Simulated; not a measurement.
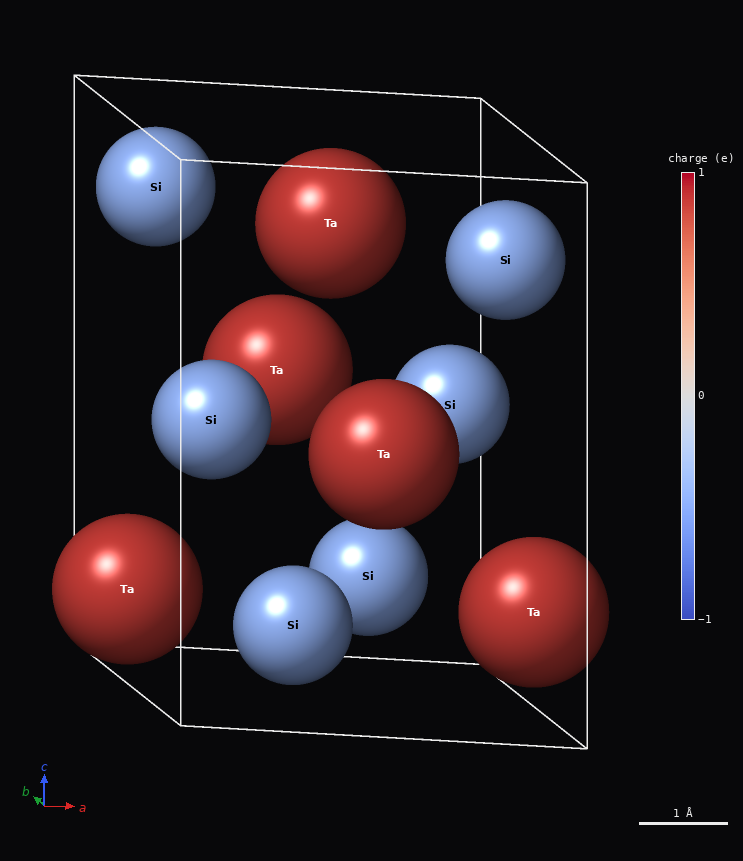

An orthographic spheres-only view of the structure, slightly off an axis. One simulation cell is outlined, and atoms on its boundary appear in each equivalent place. The atoms of this TaSi2 cell are coloured by their Bader charge.

Level of theory and settings: DFT PBE, scalar-relativistic, plane waves, PAW, plane waves up to 420 eV, k-point mesh 12×12×6, Gaussian smearing of 0.1 eV, no spin polarisation.

Which atoms are positive and which negative?

Answer. Most positive: Ta; most negative: Si. Charges: about Ta +0.9 e; Si -0.4 e.

The cell started as a structure as deposited in the Crystallography Open Database. Earlier steps of the study may have refined or changed the cell and positions. It was the input of a calculation with the program.

The PBE single point behind this (9 atoms in its input) took 2.6 min on one thread of Intel Xeon 6975P-C (Granite Rapids), with a peak memory of 0.88 GiB. The host was shared, and the program was a development build.
